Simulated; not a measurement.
System: Te₂Mo, space group P6_3/mmc (No. 194).

Structure:
```xyz
6
Lattice="3.5182 0.0000 0.0000 -1.7591 3.0469 0.0000 0.0000 0.0000 13.9736" Properties=species:S:1:pos:R:3 pbc="T T T"
Te    0.0000    2.0312    8.6776
Te    1.7591    1.0156    1.6908
Te    0.0000    2.0312   12.2828
Te    1.7591    1.0156    5.2960
Mo    0.0000    2.0312    3.4934
Mo    1.7591    1.0156   10.4802
```

Calculation: one atom of a crystal moved along a line, all else fixed, by plane-wave density functional theory with PAW datasets, free energies less that of the undisturbed cell; scalar-relativistic. Level: PBE, no spin polarisation.

wave cutoff 420 eV; k mesh 12×12×2; occupations Gaussian; smearing width 0.05 eV; k shift (0, 0, 0) (mesh steps); start as given; moved atom 5; direction (0.5774, 0.5774, 0.5774) (Cartesian unit vector).

What does the calculation give for the energy change against displacement? The displacement takes the values −0.1000, −0.0667, −0.0333, 0.0000, 0.0167, 0.0333, 0.0500, 0.0667, 0.0833, 0.1000 Å.

The energy rises on both sides of the starting structure, which is therefore a minimum along this path. The energy change is 0.0845 eV/cell at displacement −0.1000 Å and 0.0830 eV/cell at 0.1000 Å; the lowest computed point is at displacement 0.0000 Å (0.0000 eV/cell). The harmonic force constant k (E = k x²/2 near the start) is 16.7 eV/Å².

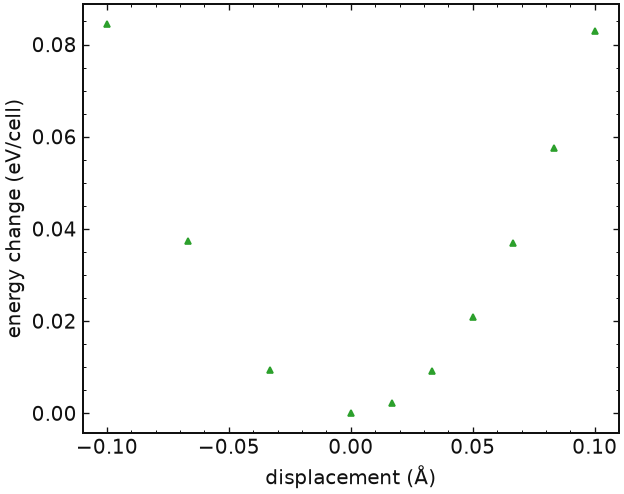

Caveats: reference crystal is not relaxed.

Time and hardware: 10 of the runs behind this (PBE single point; inputs of 6 atoms) needed 18 s to 2.3 min of wall time each (median 1.7 min), on 2 threads of Arm Neoverse N1. Launch command: `dft run input.yaml --threads 2 --pin off --max-ram 5120MiB --backend cpu --events-out ev --progress --plain --runs-dir out`. The hosts were shared, so the times are rough. The program was a development build.
